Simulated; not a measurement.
System: GaN, space group P6_3mc (No. 186).

Starting cell:
```xyz
4
Lattice="3.2184 0.0000 0.0000 -1.6092 2.7872 0.0000 0.0000 0.0000 5.2432" Properties=species:S:1:pos:R:3 pbc="T T T"
Ga    0.0000    1.8581   -0.0045
Ga    1.6092    0.9291    2.6171
N     0.0000    1.8581    1.9707
N     1.6092    0.9291    4.5923
```

How it was computed, with an electronic-structure code: proper piezoelectric stress tensor of an insulator from Berry phases at small strains, Voigt columns xx yy zz yz xz xy, Cartesian axes of the cell vectors; plane waves with PAW datasets, Γ-centred k mesh. Level: PBE, no spin polarisation.

- wave cutoff: 420 eV
- k mesh: 12×12×6
- occupations: fixed
- pressure: 0 GPa
- ions: relaxed
- strain amplitude: 0.002

What does the calculation give for the piezoelectric tensor e in Voigt notation?

The largest component is e33 = 0.580 C/m². Five components exceed 1 % of the largest: e15 = −0.220, e24 = −0.220, e31 = −0.339, e32 = −0.339, e33 = 0.580 C/m².

```json
{"": "x", "xx": "0.000", "yy": "0.000", "zz": "0.000", "yz": "0.000", "xz": "-0.220", "xy": "0.000"}
{"": "y", "xx": "0.000", "yy": "0.000", "zz": "0.000", "yz": "-0.220", "xz": "0.000", "xy": "0.000"}
{"": "z", "xx": "-0.339", "yy": "-0.339", "zz": "0.580", "yz": "0.000", "xz": "0.000", "xy": "0.000"}
```

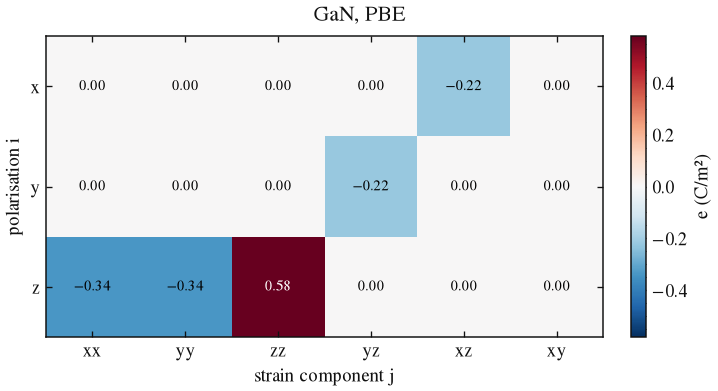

Timing: the PBE elastic-constant run behind this (4 atoms in its input) took 12 min of wall time on one thread of Arm Neoverse V1, with a peak memory of 0.64 GiB. The command was `dft run input.yaml --threads 1 --pin off --max-ram 3072MiB --backend cpu --events-out ev --progress --plain --runs-dir out`. The host was shared, and the program was a development build.
